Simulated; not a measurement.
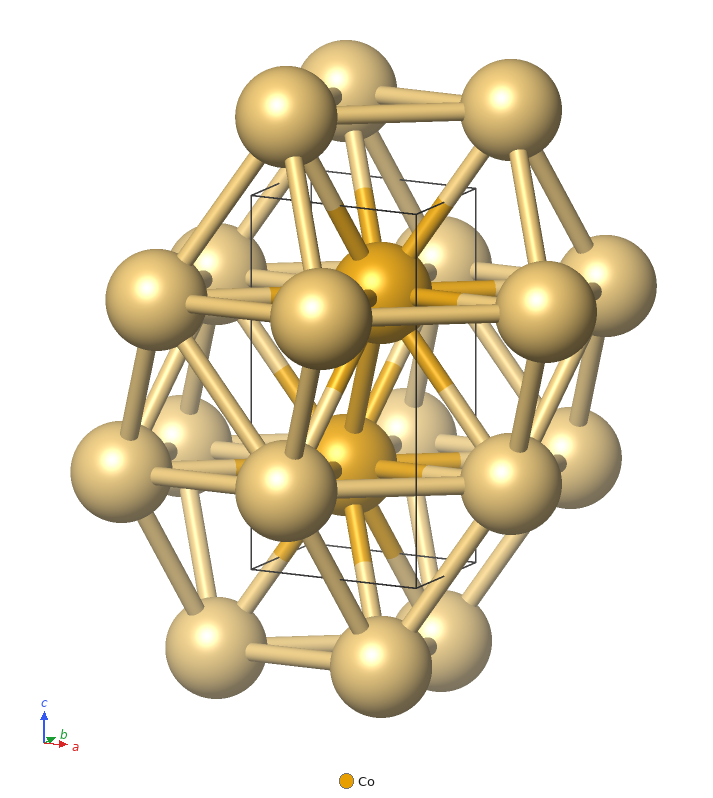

Structure drawing (ball-and-stick), viewed slightly off an axis. The conventional unit cell is drawn as a box. Bonded atoms from the next cells complete the picture, in fainter colours. Cell: a = 2.49 Å, b = 2.49 Å, c = 4.03 Å, α = 90.00°, β = 90.00°, γ = 120.00°.

The structure comes from a structure as deposited in the Crystallography Open Database. Earlier steps of the study, as a rule a relaxation of our own, may have changed the cell and positions, so they can lie some per cent off the listed ones. A calculation with the program used it as input.

Q: What is this?

A: The element is cobalt. The symmetry is that of P6_3/mmc (No. 194), on a primitive hexagonal lattice. In terms of structure types, this is hexagonal close-packed (Mg type). The cell holds two atoms. About every Co there are twelve Co in an anticuboctahedral arrangement at about 2.5 Å. The bonds build a three-dimensional framework.

All computed values are from DFT PBE, scalar-relativistic, plane waves, PAW. Settings: plane waves up to 420 eV, 18×18×10 k-mesh, Gaussian smearing of 0.1 eV, collinear spins.

Q: Which atoms carry magnetic moments in this run, and how do they order?

A: The state reached is ferromagnetic. Sizes: Co 1.7 μB; net moment 3.2 μB in the run's cell of 2 atoms.

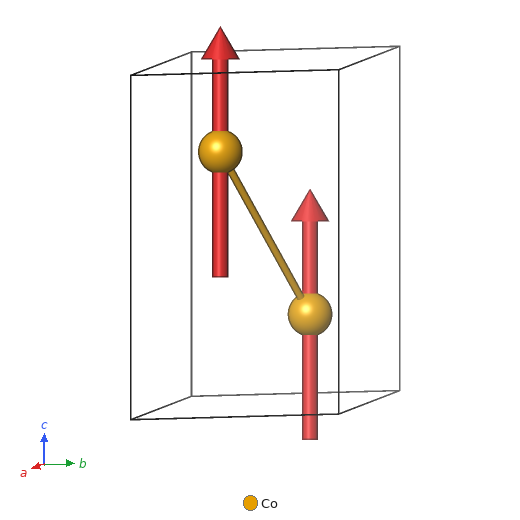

Site moments above 0.25 μB as arrows, small induced ones on non-metal atoms left out (red along the largest or up, blue against, purple across). The run's cell of 2 atoms is drawn.

Q: What is the band gap, if any?

A: No gap: in this calculation bands cross the Fermi level.

Q: Is the structure in equilibrium?

A: Yes. All forces vanish to within 0.01 eV/Å. The pressure is 0.0 GPa, close to zero.

A run of the calculation behind this (2 atoms in its input, 2 SCF iterations) took 37 s of wall time on one thread of Arm Neoverse V2, with a peak memory of 0.47 GiB. The command was `dft run input.yaml --threads 1 --pin off --max-ram 2560MiB --backend cpu --events-out ev --progress --plain --runs-dir out`. The host was shared with other jobs. The program was a development build.
